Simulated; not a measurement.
System: ZrO₂ (space group P2_1/c).

Computed with an electronic-structure code: plane-wave DFT, no spin polarisation; energies at scaled volumes of the given cell, shape and fractions fixed, counted from the fit's minimum, third-order Birch-Murnaghan fit. All runs: no spin polarisation.

```json
{"setting": "k mesh", "value": "5×5×5"}
{"setting": "occupations", "value": "Fermi–Dirac"}
{"setting": "smearing width", "value": "0.05 eV"}
{"setting": "potentials", "value": "built-in PAW"}
```

Settings that differ: r2SCAN: density cutoff 2000 eV, wave cutoff 500 eV; SVWN5: density cutoff 1680 eV, wave cutoff 420 eV.

Describe the result: the energy against volume, with one curve for each functional. The cases: r2SCAN; SVWN5.

The fitted equilibrium volumes, smallest first, are SVWN5 11.386, r2SCAN 11.798 Å³/atom. The fitted bulk moduli, smallest first, are r2SCAN 241.5, SVWN5 254.7 GPa.

r2SCAN:
| volume (Å³/atom) | energy (meV/atom) |
| --- | --- |
| 11.03 | 42.76 |
| 11.26 | 19.99 |
| 11.50 | 6.12 |
| 11.73 | 0.30 |
| 11.96 | 1.73 |
| 12.20 | 9.70 |
| 12.43 | 23.58 |

SVWN5:
| volume (Å³/atom) | energy (meV/atom) |
| --- | --- |
| 11.03 | 9.55 |
| 11.26 | 1.11 |
| 11.50 | 0.84 |
| 11.73 | 7.84 |
| 11.96 | 21.43 |
| 12.20 | 40.94 |
| 12.43 | 65.71 |

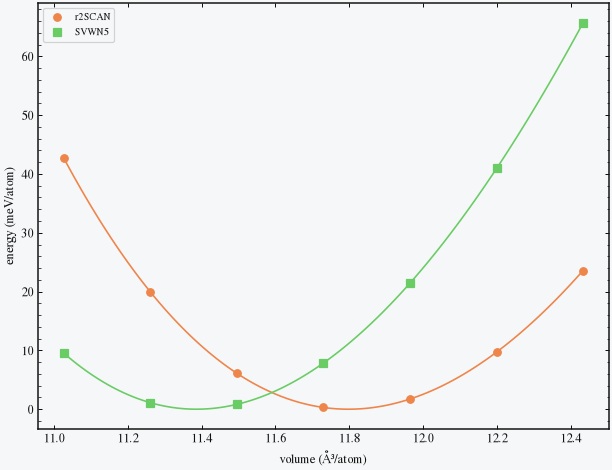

Caveats: the atomic fractions, and in a volume scan the shape, are frozen while scaling, which makes layered, chain and framework solids too stiff.

Wall times with 12 atoms in the input: SVWN5 single point (7 runs), 7.7 to 11 s each; r2SCAN single point (7 runs), 20 to 26 s each; SVWN5 equation of state, 61 s; r2SCAN equation of state, 2.7 min. They ran on 2 threads of Arm Neoverse V2. Each time covers all that its run computed. The hosts were shared, and the program was a development build.
